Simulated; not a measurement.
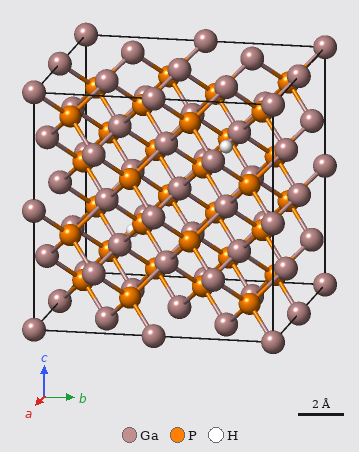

This is the input geometry for a relaxation of a defect cell of composition Ga16P16H (cell charge −1). A ball-and-stick model of the conventional cell (2 times the calculation's cell), seen slightly off an axis. Lengths and directions refer to the drawn axes.

Case: H interstitial, charge -1, atoms relaxed at the host's cell.

The calculation used an electronic-structure code, DFT PBE, scalar-relativistic, plane waves, PAW.

Input file:
```yaml
crystal:
  lattice:
    - [5.5051169748, 5.5051169748, -5.5051169748]
    - [-5.5051169748, -5.5051169748, -5.5051169748]
    - [-5.5051169748, 5.5051169748, 5.5051169748]
  atoms:
    - { symbol: Ga, position: [0.2510516504, 0.5, 0.2510516504] }
    - { symbol: Ga, position: [0.5, 0.25, 0.25] }
    - { symbol: Ga, position: [0.75, 0.0, 0.25] }
    - { symbol: Ga, position: [0.7489483496, 0.5, 0.7489483496] }
    - { symbol: Ga, position: [0.0, 0.5, 0.4991448208] }
    - { symbol: Ga, position: [0.25, 0.25, 0.5] }
    - { symbol: Ga, position: [0.5008551792, 0.0008551792, 0.5008551792] }
    - { symbol: Ga, position: [0.75, 0.75, 0.5] }
    - { symbol: Ga, position: [1.0, 0.7510516504, 0.2510516504] }
    - { symbol: Ga, position: [0.4991448208, 0.5, 0.0] }
    - { symbol: Ga, position: [0.7489483496, 0.2489483496, 0.0] }
    - { symbol: Ga, position: [0.0, 0.2489483496, 0.7489483496] }
    - { symbol: Ga, position: [0.25, 1.0, 0.75] }
    - { symbol: Ga, position: [0.5, 0.75, 0.75] }
    - { symbol: Ga, position: [0.0, -0.0008551792, 0.0] }
    - { symbol: Ga, position: [0.2510516504, 0.7510516504, 0.0] }
    - { symbol: P, position: [0.2481301851, 0.5, 0.0] }
    - { symbol: P, position: [0.4994311491, 0.2500329484, 0.0] }
    - { symbol: P, position: [0.7500329484, -0.0005688509, 0.0] }
    - { symbol: P, position: [0.7500329484, 0.5, 0.4994311491] }
    - { symbol: P, position: [0.0, 0.5, 0.2481301851] }
    - { symbol: P, position: [0.2499670516, 0.2493982007, 0.2499670516] }
    - { symbol: P, position: [0.5005688509, 0.0005688509, 0.2506017993] }
    - { symbol: P, position: [0.7493982007, 0.7499670516, 0.2499670516] }
    - { symbol: P, position: [0.0, 0.7481301851, 0.0] }
    - { symbol: P, position: [0.4994311491, 0.5, 0.7500329484] }
    - { symbol: P, position: [0.7518698149, 0.2518698149, 0.7518698149] }
    - { symbol: P, position: [0.0, 0.2500329484, 0.4994311491] }
    - { symbol: P, position: [0.2506017993, 0.0005688509, 0.5005688509] }
    - { symbol: P, position: [0.5005688509, 0.7506017993, 0.5005688509] }
    - { symbol: P, position: [0.0, -0.0005688509, 0.7500329484] }
    - { symbol: P, position: [0.2499670516, 0.7499670516, 0.7493982007] }
    - { symbol: H, position: [0.0, 0.5, 0.0] }
  host:
    lattice:
      - [0.0, 2.7525584874, 2.7525584874]
      - [2.7525584874, 0.0, 2.7525584874]
      - [2.7525584874, 2.7525584874, 0.0]
    atoms:
      - { symbol: Ga, position: [0.0, 0.0, 0.0] }
      - { symbol: P, position: [0.25, 0.25, 0.25] }
total_charge: -1
basis:
  ecutwfc: 420
  xc_grid: 2
kpoints:
  mp_grid: { grid: [2, 2, 2], shift: [0.0, 0.0, 0.0] }
hamiltonian:
  xc: pbe
scf:
  occupations: { method: gaussian, width: 0.01 }
output:
  forces: true
  stress: false
  eigenvalues: true
  charged_corrections:
    defect_position: [0.0, 0.5, 0.0]
    epsilon: [[12.8535, 0.0, 0.0], [0.0, 12.8535, 0.0], [0.0, 0.0, 12.8535]]
  write_density: true
  write_potential: true
  elf: true
  volumetric_format: npy
relax:
  adjacent_minimum: "off"
  f_tol: 0.025
  max_steps: 45
```

Command:
```bash
dft run input.yaml --threads 4 --pin off --max-ram 8192MiB --backend cpu --events-out ev --progress --plain --runs-dir out
```

> Where does the relaxation end?

Over 2 geometry steps the energy falls by 36.9 meV per cell of the calculation. Largest force component: 0.15 eV/Å at the start, 0.012 eV/Å at the end. The largest moves, 0.043 Å, are those of 8 atoms (Ga5, Ga7, Ga10, Ga15 and others). Ga7 goes along [−1 1 −1]. Largest moves by element: Ga 0.043 Å, P 0.043 Å. H stays in place. The cell doesn't change. Some distances before and after: Ga11–P21 2.385 → 2.368 Å, Ga10–P18 2.384 → 2.400 Å. The run took 28 s on 4 threads of Arm Neoverse V1, with other jobs on the host, peak memory 1.9 GiB.

Limits of the set-up: the cell is charged, on a uniform background, and energies carry no finite-size correction.
